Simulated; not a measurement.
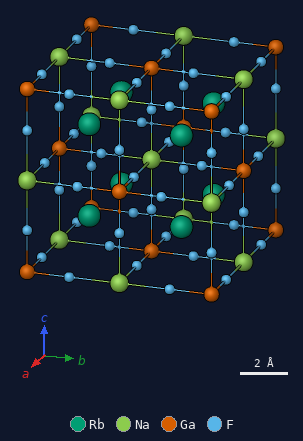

Normal modes of crystalline Rb2NaGaF6, space group Fm-3m (No. 225), at the zone centre. Style: ball-and-stick. Shown: the conventional cell (4 times the calculation's cell), from a free direction. Lengths and directions refer to the drawn axes. Only the shorter bonds are drawn.

The calculation used DFT PBEsol, scalar-relativistic, plane waves, PAW. (plane-wave cutoff 420 eV; k-point mesh 6 × 6 × 6; occupations gaussian; smearing width 0.05 eV; no spin polarisation)

Frequencies are those without the non-analytic (LO–TO) term.

**Give the spectrum at this point.**

The calculation's cell holds 10 atoms, so there are 27 optical modes, in 10 levels. The optical modes span T₁g + 2T₂g + 4T₁u + T₂u + E_g + A₁g. No level is unstable.

| level | symmetry | frequency (cm⁻¹) | activity |
| --- | --- | --- | --- |
| 1 | T₁g | 82 | silent |
| 2 | T₂g | 87 | Raman-active |
| 3 | T₁u | 101 | infrared-active |
| 4 | T₂u | 174 | silent |
| 5 | T₁u | 200 | infrared-active |
| 6 | T₂g | 260 | Raman-active |
| 7 | T₁u | 272 | infrared-active |
| 8 | E_g | 353 | Raman-active |
| 9 | T₁u | 461 | infrared-active |
| 10 | A₁g | 516 | Raman-active |

The modes drawn as arrows (one member of each degenerate set), 6 of the levels:

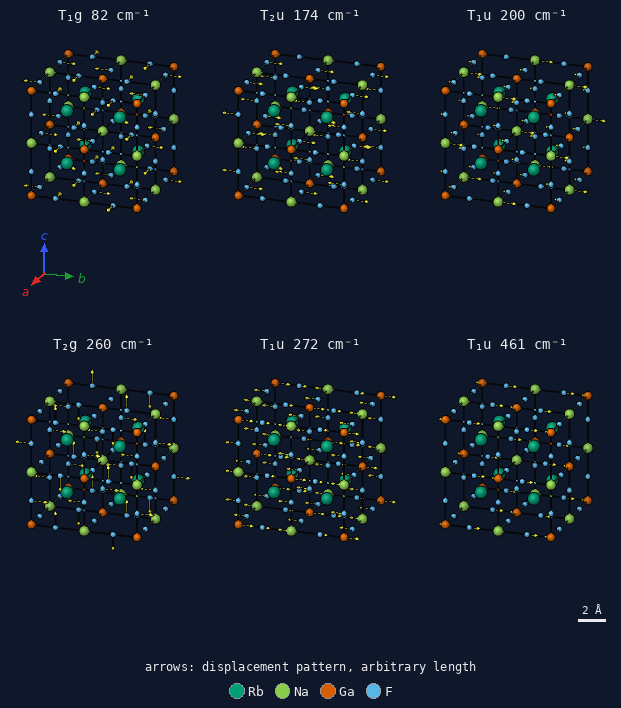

Run time: the PBEsol phonon run behind this took 2.9 min (wall time) on 2 threads of Intel Xeon at 2.5 GHz (Skylake/Cascade Lake), with a peak memory of 0.71 GiB. Launch command: `dft run input.yaml --threads 2 --pin off --max-ram 5120MiB --backend cpu --events-out ev --progress --plain --runs-dir out`. The host was shared, and the program was a development build.
